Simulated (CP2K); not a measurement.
System: zincblende CdS, space group F-43m, 2 atoms in the primitive cell. The cell is scaled uniformly. Method: LDA, GTH_POTENTIALS Cd GTH-PADE-q12, S GTH-PADE-q6; TZVP-MOLOPT-PBE-GTH basis, no spin polarisation, no spin-orbit coupling, 8×8×8 k mesh (CP2K).

At 24.81 Å³/atom the lowest conduction levels at the points plotted lie 0.85 eV (Γ), 2.78 eV (L), 3.35 eV (X) and 4.06 eV (K) above the valence top at Γ.

How does each level move from 23.32 Å³/atom to 26.30 Å³/atom?

Γ falls by 0.26 eV, L falls by 0.17 eV, X rises by 0.20 eV and K stays within 0.02 eV. Straight lines against ln V have slopes of −2.1 eV at Γ, −1.5 eV at L, +1.6 eV at X and +0.1 eV at K. The lowest is the one at Γ, over the whole range, so among these points the gap stays direct.

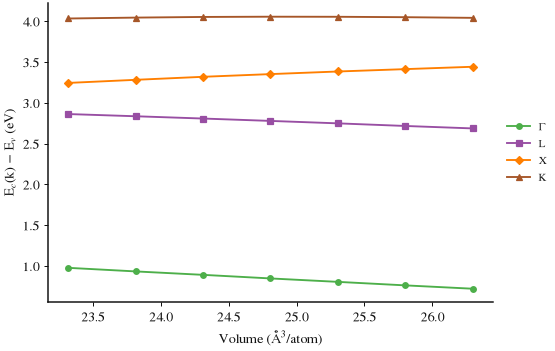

Lowest conduction level at each named k point, counted from the valence-band top at Γ.

```csv
volume,Γ (eV),L (eV),X (eV),K (eV)
23.32 Å³/atom,0.98,2.86,3.24,4.03
23.82 Å³/atom,0.93,2.83,3.28,4.04
24.31 Å³/atom,0.89,2.81,3.32,4.05
24.81 Å³/atom,0.85,2.78,3.35,4.06
25.30 Å³/atom,0.80,2.75,3.38,4.05
25.80 Å³/atom,0.76,2.72,3.41,4.05
26.30 Å³/atom,0.72,2.69,3.44,4.04
```

The basis of atomic orbitals isn't converged, which shifts gaps and empty levels. LDA, GGA and most meta-GGA functionals understate gaps. The usual form of CdS is wurtzite, though both occur.

Timing: 7 timed runs behind this (LDA single point; inputs of 2 atoms) took 17 to 21 s of wall time each (median 18 s), on one thread of Arm Neoverse V1. Launch command: `OMP_NUM_THREADS=1 cp2k.psmp -i cds_eos.inp -o cds_eos.out`. The hosts were shared, so the times are rough.
